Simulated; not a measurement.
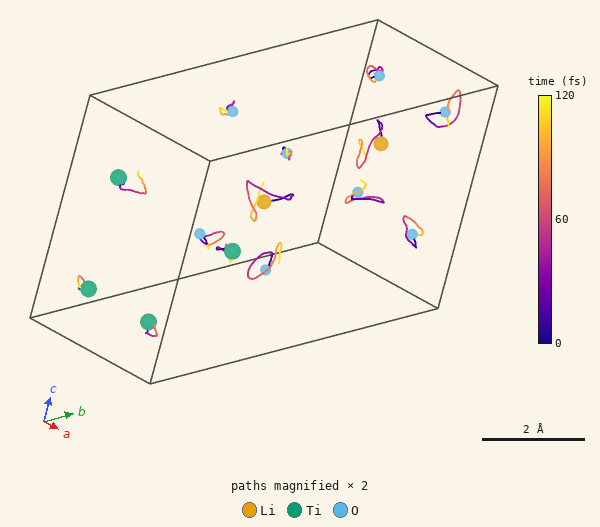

A Born-Oppenheimer molecular dynamics run of a 14-atom cell of LiTi2O4 (set up in Fd-3m), 120 fs long. Lines trace each atom's path, coloured by time; spheres stand at the starting positions. The excursions are magnified 2 times. Seen slightly off an axis in the reduced simulation cell.

Theory: DFT PBE, scalar-relativistic, plane waves, PAW. Set-up: plane-wave cutoff 420 eV; k-point mesh 2 × 2 × 2; Fermi-Dirac smearing 0.05 eV; low-accuracy preset; Langevin thermostat (NVT); set temperature 1200 K; time step 1 fs; friction 0.02 per fs.

Q: Describe the motion.

A: Root-mean-square distances from the starting positions over the second half, with the common drift of all atoms taken out: Li 0.27 Å, Ti 0.22 Å, O 0.17 Å. That is small against the typical shortest distance between atoms in the first frame, about 2.0 Å: the atoms vibrate about their sites and the arrangement holds. The mean temperature in the second half is 845 K (standard deviation 112 K). The potential energy still changes at the end, so equilibrium isn't shown. The potential energy in the second half lies on average 126 meV per atom above the first frame.

Limits of the set-up: the k-point mesh may be coarse for a cell with partly filled bands; the program's low-accuracy preset was used.

Time and hardware: a run of the PBE dynamics calculation behind this (14 atoms in its input) took 14 min of wall time on one thread of Arm Neoverse N1. The command was `dft run input.yaml --threads 1 --pin off --max-ram 3072MiB --backend cpu --events-out ev --progress --plain --runs-dir out`. The host was shared, so the time is rough. The program was a development build.
